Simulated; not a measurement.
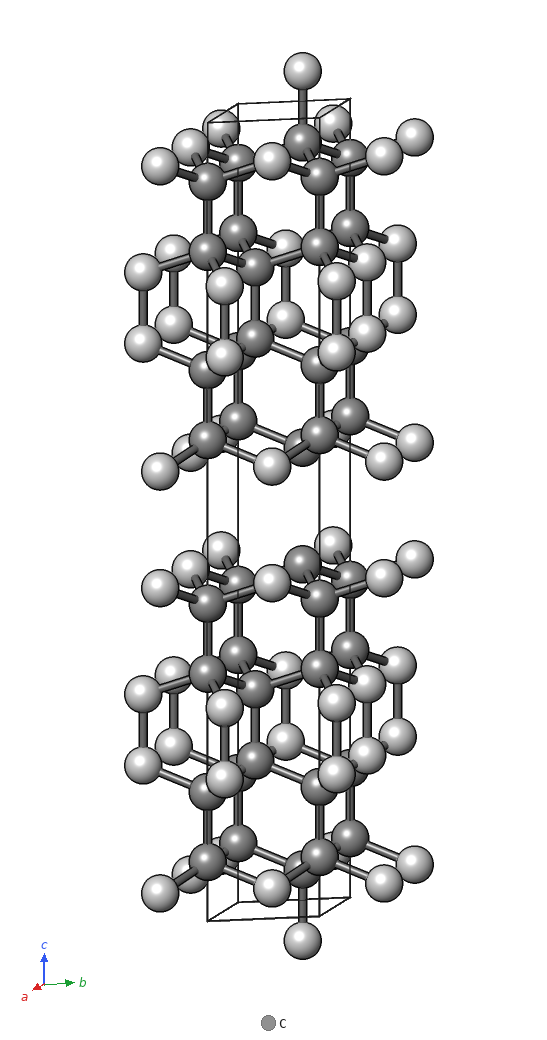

This ball-and-stick model is shown slightly off an axis. The parallelepiped is the conventional unit cell. The bonded neighbours beyond the faces are included, in fainter colours.

C, space group P-6m2 (No. 187), a = 2.51 Å, b = 2.51 Å, c = 17.56 Å, α = 90.00°, β = 90.00°, γ = 120.00°.

Setup: DFT r2SCAN, scalar-relativistic, plane waves, PAW; plane-wave cutoff 500 eV, k-points about 0.29 Å⁻¹ apart, Gaussian smearing of 0.05 eV, no spin polarisation.

**What is the electronic character?**

A semiconductor at this level, with a gap of 1.56 eV on the k-mesh (the true edges may lie between mesh points, so the gap can be somewhat smaller).

**Would the cell expand or shrink if it could?**

The computed pressure is -5.4 GPa (stretched: it would shrink). The stress isn't hydrostatic: its largest component is 15.4 GPa in size.

It goes back to an entry, possibly a prediction, of the Crystallography Open Database. The crystal was then opened or pressed together across a cut. An electronic-structure calculation with the program was run on it.

At this level of theory the run's own cell isn't at rest (stretched, at -5 GPa and forces up to 3.7 eV/Å), so its distances can differ from those at equilibrium, the more so the softer the solid.

The r2SCAN single point behind this (16 atoms in its input) took 11 s on 2 threads of virtual AMD Turin (Zen 5), with a peak memory of 0.61 GiB. The command was `dft run input.yaml --threads 2 --pin off --max-ram 5120MiB --backend cpu --events-out ev --progress --plain --runs-dir out`. The host was shared, and the program was a development build.
